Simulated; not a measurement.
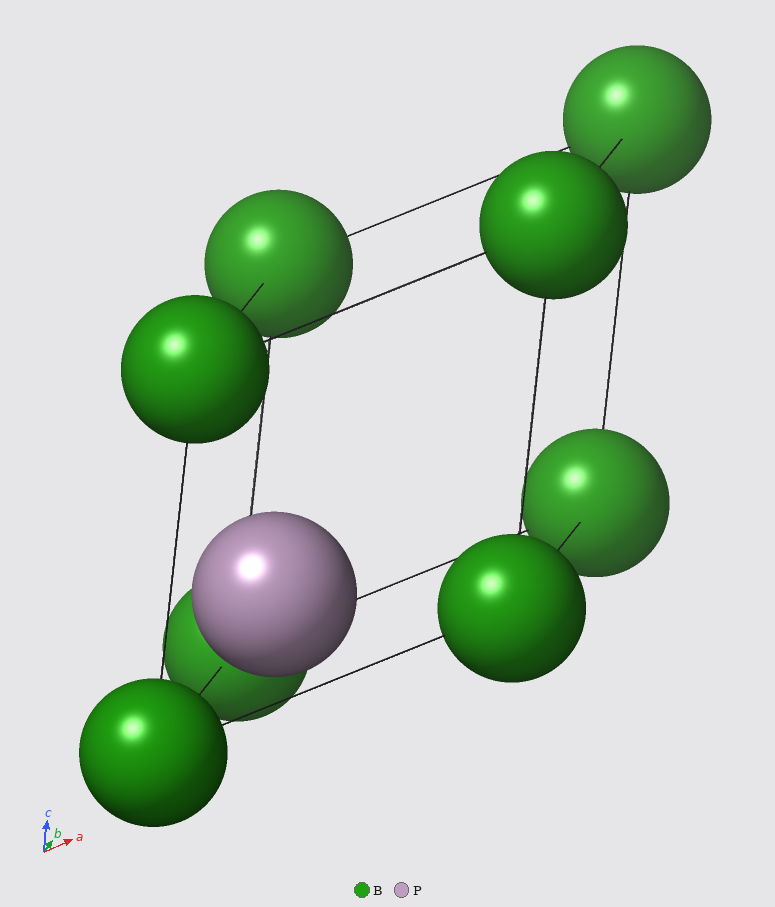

The image is a spheres-only drawing of a crystal, viewed slightly off an axis. The frame is the simulation cell; atoms at its boundary are shown with their periodic copies.

The program read this input:
```yaml
crystal:
  lattice:
    - [0.0, 2.2741519252, 2.2741519252]
    - [2.2741519252, 0.0, 2.2741519252]
    - [2.2741519252, 2.2741519252, 0.0]
  atoms:
    - { symbol: B, position: [0.0, 0.0, 0.0] }
    - { symbol: P, position: [0.25, 0.25, 0.25] }
basis:
  ecutwfc: 420
kpoints:
  mp_grid: { grid: [10, 10, 10] }
  band_path:
    path:
      - [[0.0, 0.0, 0.0], [-0.5, -0.5, 0.0], [-0.375, -0.375, 0.25]]
      - [[-0.375, 0.0, 0.375], [0.0, 0.0, 0.0], [0.0, 0.0, 0.5], [-0.5, -0.25, 0.25], [-0.5, -0.5, 0.0]]
    npoints: 14
hamiltonian:
  xc: pbe
scf:
  occupations: { method: gaussian, width: 0.02 }
  n_extra_bands: 6
output:
  forces: true
  stress: true
  eigenvalues: true
  populations: true
  dos: { projected: true, de: 0.02, nscf_kmesh: { grid: [15, 15, 15] } }
  bader: true
  write_density: true
  write_potential: true
  elf: true
  volumetric_format: npy
```
Run as:
```sh
dft run input.yaml --threads 1 --pin off --max-ram 2560MiB --backend cpu --events-out ev --progress --plain --runs-dir out
```

Method used: unnamed code, DFT PBE, scalar-relativistic, plane waves, PAW. It ran with a basis cut at 420 eV, a 10×10×10 sampling of the Brillouin zone, Gaussian smearing of 0.02 eV, no spin polarisation.

Give the Bader charge of each element.

B +0.46 e; P -0.46 e.

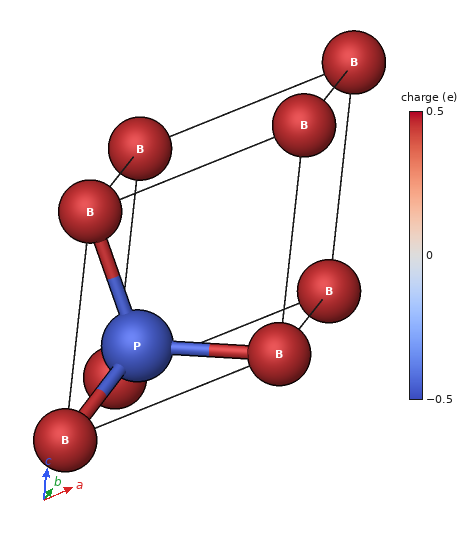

The atoms coloured by those charges.

The structure was taken from a structure as deposited in the Crystallography Open Database. Earlier steps of the study may have refined or changed the cell and positions. The program was used for an electronic-structure calculation on it.

Time and hardware: a run of the PBE single point behind this (2 atoms in its input) took 23 s (wall time) on one thread of Arm Neoverse V1. The host was shared, and the program was a development build.
